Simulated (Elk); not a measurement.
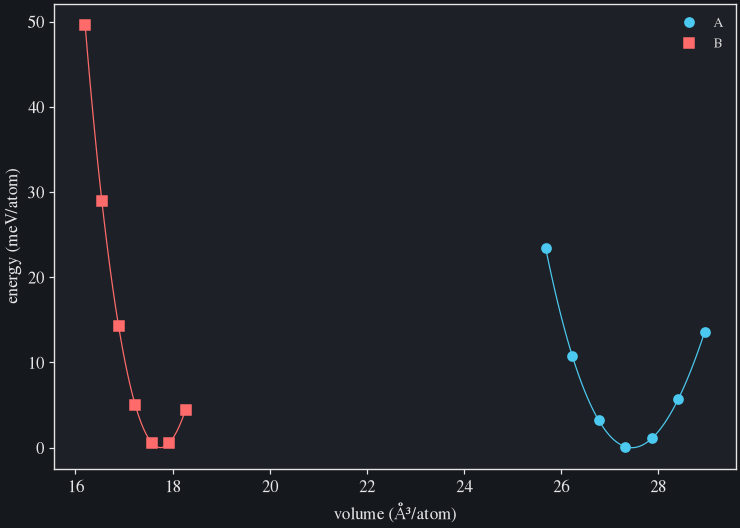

The figure compares two calculations of the energy against volume, each curve from its own zero. The first is for ScS, space group Fm-3m (No. 225).

The cell holds 2 atoms.

Method: all-electron LAPW DFT, no spin polarisation; energies at scaled volumes of the given cell, shape and fractions fixed, counted from the fit's minimum, third-order Birch-Murnaghan fit (Elk 11.2.3 (patched build)). Level: PBE.

```csv
setting,value
k mesh,9×9×9
occupations,Fermi–Dirac
smearing width,0.05 eV
potentials,APW+lo converged
program settings,rgkmax 10
```

In the second, S is replaced by Bi on all its sites, which gives ScBi in the same structure. The second calculation uses k mesh 8×8×8.

Q: Which of A and B is the second calculation, and what did the change do?

A: A. The equilibrium volume rises from 17.75 to 27.46 Å³/atom (+55 %) and the bulk modulus falls from 99.6 to 58.2 GPa (−42 %).

For ScBi, limits of the calculation: spin-orbit coupling left out, heavy elements.

V0 and the bulk modulus come from third-order Birch–Murnaghan fits.

Cost: of two timed runs behind this (PBE single point; inputs of 2 atoms), the shorter needed 2.2 min of wall time and the longer 2.5 min, on 4 threads of Arm Neoverse V2. Launch command: `OMP_NUM_THREADS=4 elk`. The hosts were shared, so the times are rough.
